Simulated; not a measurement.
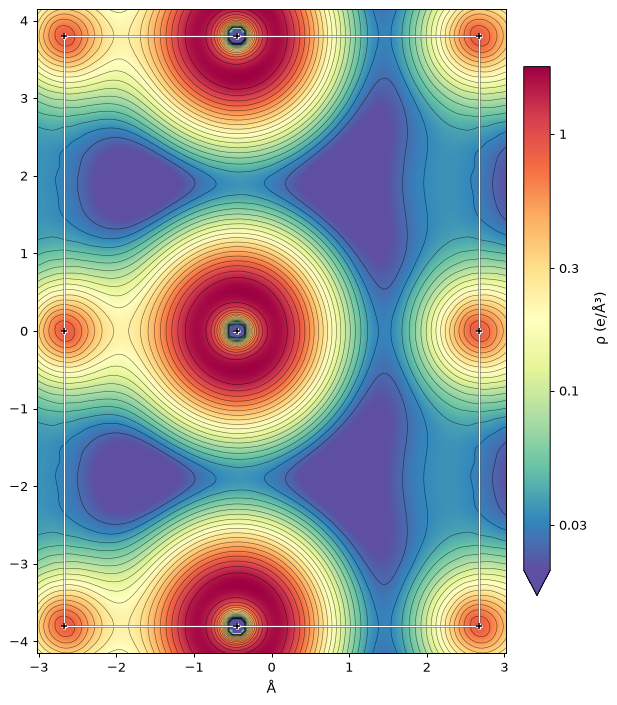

The valence pseudo-density on a plane through atoms (crosses mark nuclei in the plane).

These are results of an electronic-structure code, DFT PBEsol, scalar-relativistic, plane waves, PAW, not measurements.

Candidates:
A. HCl, a = 5.03 Å, b = 5.71 Å, c = 5.35 Å, α = 90.00°, β = 90.00°, γ = 90.00°. Space group Fmm2; changed on purpose from its base cell (atom 2 (Cl) moved by (+0.000, -0.450) A along x and y); not relaxed (largest force 1.7 eV/Å); computed pressure about −11 GPa in this cell.
B. TiFe, a = 2.98 Å, b = 2.98 Å, c = 3.07 Å, α = 90.00°, β = 90.00°, γ = 90.00°. Space group P4/mmm; changed on purpose from its base cell (strain +0.0300 x Voigt [0, 0, 1, 0, 0, 0], atoms carried along); computed pressure about −16 GPa in this cell; the program warned that a starting moment wasn't kept; spin-polarised, but the moments vanished.

Question: Which system is this?

Answer: Candidate A: HCl on the (110) plane of the conventional cell, which holds H and Cl. Cl–H (2.23 Å): ρ is about 0.41 e/Å³ halfway.

Time and hardware: of two timed runs behind this (PBEsol single point; inputs of 2 atoms), the shorter took 26 s of wall time and the longer 1.8 min, on one thread of Arm Neoverse V1. The hosts were shared, so the times are rough. The program was a development build.
